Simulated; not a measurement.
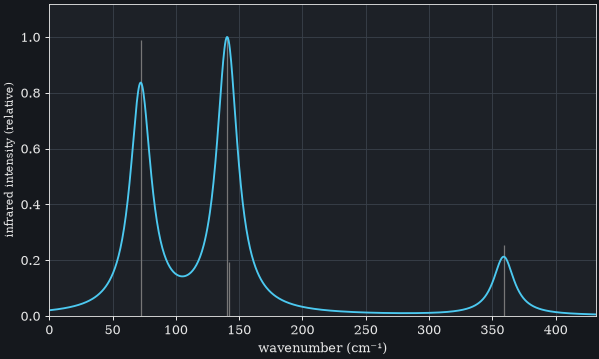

How it was computed, with an electronic-structure code: perturbation theory at the zone centre of a relaxed insulator, optical modes (intensities summed over a level), dielectric tensors and Born charges, a negative frequency is imaginary, spin-unpolarised plane waves. Level: PBEsol.

| setting | value |
| --- | --- |
| periodic directions | 3 |
| potentials | PAW |
| wave cutoff | 420 eV |
| k mesh | 6×6×6 |

The given structure:
```
CELL_PARAMETERS angstrom
2.02443 1.16881 7.53912
-2.02443 1.16881 7.53912
0.00000 -2.33761 7.53912
ATOMIC_POSITIONS crystal
Ba 0.23139 0.23139 0.23139
Ba 0.76861 0.76861 0.76861
N 0.50000 0.50000 0.50000
Cl 0.00000 0.00000 0.00000
```

Figure. Infrared spectrum of the zone-centre phonons for Ba₂NCl, space group R-3m (No. 166). Lines are broadened by Lorentzians of 20 cm⁻¹ full width; the spectrum is scaled to its strongest line. These are zero-field (TO) frequencies; inactive modes don't show.

The strongest infrared line is at 140.4 cm⁻¹, followed by 72.2 (99 % of it), 359.0 (25 % of it) and 141.7 (19 % of it).

Run time: the PBEsol phonon run behind this took 2.6 min (wall time) on 2 threads of Arm Neoverse V2, with a peak memory of 1.2 GiB. Command: `dft run input.yaml --threads 2 --pin off --max-ram 2211MiB --backend cpu --events-out ev --progress --plain --runs-dir out`. The host was shared, and the program was a development build.
